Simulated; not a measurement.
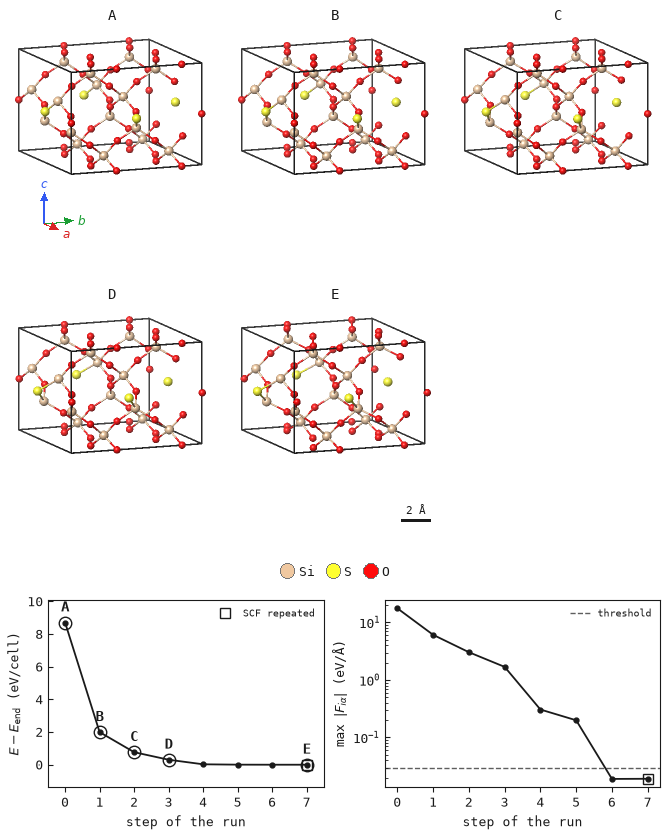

Frames of a relaxation of a defect cell of composition Si$_{8}$SO$_{15}$, marked on the history of the run. Style: ball-and-stick. Shown: the conventional cell (2 times the calculation's cell) (origin shifted), slightly off an axis. Lengths and directions refer to the drawn axes.

Computed with DFT PBEsol, scalar-relativistic, plane waves, PAW. Set-up: plane-wave cutoff 420 eV; k-point mesh 2 × 2 × 2; occupations gaussian; smearing width 0.02 eV; mesh shifted by (0.5, 0.5, 0.5); no spin polarisation; atoms relaxed in a fixed cell; force threshold 0.03 eV/Å; at most 40 steps.

**Describe the path.**

The largest move is that of the S atom, 0.81 Å along −b. By element the largest moves are S 0.81 Å, O 0.39 Å, Si 0.17 Å. The cell stays as it was. Among the contacts that change: S–Si 1.619 → 2.100 Å, Si–Si 3.093 → 3.398 Å, O–Si 1.619 → 1.635 Å, O–Si 1.619 → 1.607 Å. Bond angles that change, for instance: Si–S–Si 145.5° → 108.0°, Si–O–Si 145.5° → 133.4°, Si–O–Si 145.5° → 136.0°. The energy falls by 8.712 eV per cell of the calculation in 6 accepted moves (7 points after the start). Largest force component: 18 eV/Å at the start, 0.019 eV/Å at the end. 1 step only repeated the SCF at the same geometry. From step 0 to 1: Si atoms move most (0.20 Å), energy −6.716 eV per cell of the calculation. From step 1 to 2: the S atom moves most (0.19 Å), energy −1.228 eV per cell of the calculation. From step 2 to 3: the S atom moves most (0.20 Å), energy −0.463 eV per cell of the calculation. From step 3 to 7: the S atom moves most (0.24 Å), energy −0.305 eV per cell of the calculation.

```tsv
step	E − E(0), meV/atom	largest force component, eV/Å	note
0	0.00	17.6256	
1	-279.82	6.0995	
2	-330.99	3.0393	
3	-350.27	1.6886	
4	-361.93	0.3063	
5	-362.85	0.1992	
6	-362.99	0.0190	
7	-362.99	0.0192	same geometry, SCF repeated
```

Limits of the set-up: the periodic images lie only 7.0 Å apart, so the values are limited by the cell's size.

Cost: the PBEsol relaxation behind this (24 atoms in its input) took 20 s on 8 threads of Arm Neoverse V1, with a peak memory of 0.79 GiB. Command: `dft run input.yaml --threads 8 --pin off --max-ram 16384MiB --backend cpu --events-out ev --progress --plain --runs-dir out`. The host was shared with other jobs. The program was a development build.
